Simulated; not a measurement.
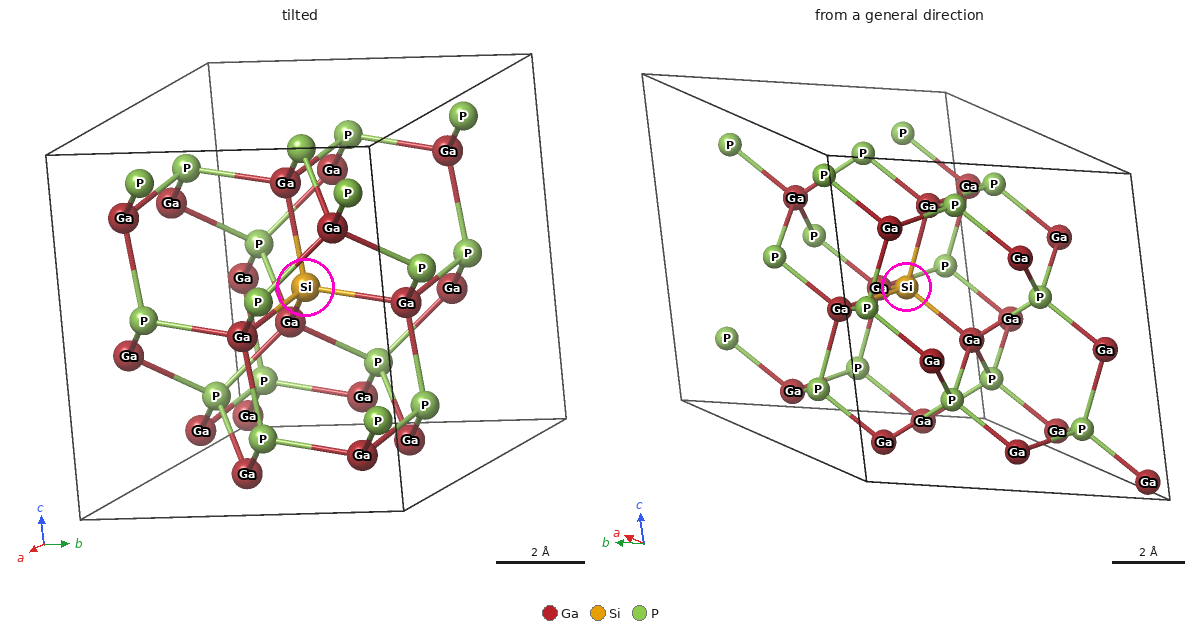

Ball-and-stick drawing of the structure, looking slightly off an axis and from a general direction. The supercell is outlined; an atom on or near a face, edge or corner is repeated at each equivalent position. The host is GaP, in a cell of 36 sites, and the cell carries a charge of +1. A ring marks the defect's site.

Q: Which defect is modelled here, and what are its neighbours?

A: Silicon on a phosphorus site (a substitutional impurity). It is bonded to four Ga in a tetrahedral arrangement at about 2.4 Å.

The atoms were relaxed in the host's cell with the program, DFT PBE, scalar-relativistic, plane waves, PAW.

Run time: the PBE relaxation behind this needed 2.3 min on 4 threads of Intel Xeon Platinum 8259CL (Skylake/Cascade Lake). Shared machine; development build.
